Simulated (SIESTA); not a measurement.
System: CdS, space group F-43m (No. 216).

Structure:
```
CELL_PARAMETERS angstrom
0.00000 2.91650 2.91650
2.91650 0.00000 2.91650
2.91650 2.91650 0.00000
ATOMIC_POSITIONS crystal
Cd 0.00000 0.00000 0.00000
S 0.75000 0.75000 0.75000
```

Calculation (SIESTA 5.4.2): DFT in numerical atomic orbitals with pseudopotentials, no spin polarisation; energies at scaled volumes of the given cell, shape and fractions fixed, counted from the fit's minimum, third-order Birch-Murnaghan fit. Level: PBE.

```
         setting                                                                     value
          k mesh                                                                     8×8×8
     occupations                                                               Fermi–Dirac
  smearing width                                                                   0.05 eV
      potentials  PseudoDojo 0.4 standard, converted to PSML, two zetas on semicore shells
program settings                                             basis DZP, mesh cutoff 800 Ry
```

Predict the energy and pressure against volume. The volume takes the values 23.32, 23.82, 24.31, 24.81, 25.30, 25.80, 26.30 Å³/atom.

A third-order Birch–Murnaghan fit gives V0 = 26.11 Å³/atom, B0 = 55.7 GPa and B′ = 4.6. The energy falls from 63.92 meV/atom at volume 23.32 Å³/atom to 0.25 meV/atom at 26.30 Å³/atom. The pressure falls from 8.17 GPa at volume 23.32 Å³/atom to −0.40 GPa at 26.30 Å³/atom, and changes sign near 26.11 Å³/atom.

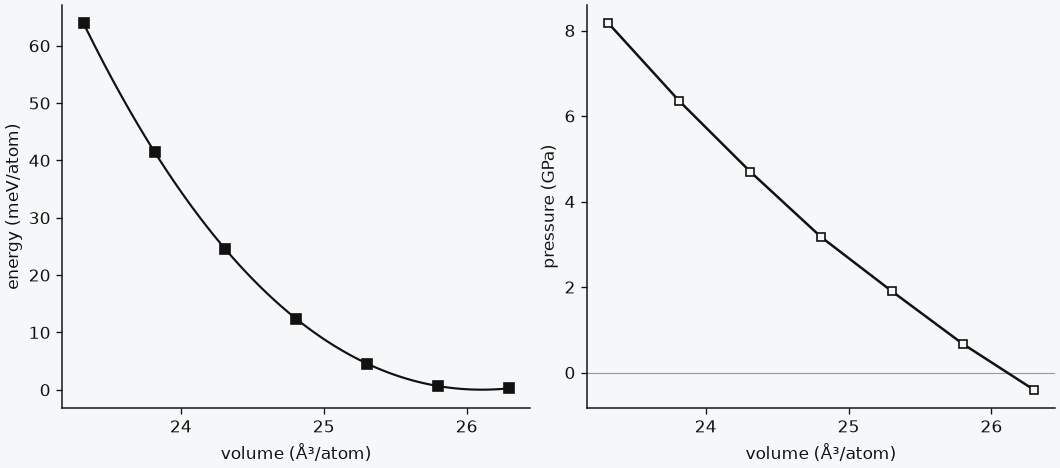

Keep in mind: mulliken charges mean little with such far-reaching orbitals.

A run of the PBE equation of state behind this (2 atoms in its input) took 9 min (wall time) on one thread of Intel Xeon at 2.5 GHz (Skylake/Cascade Lake). The host was shared with other jobs.
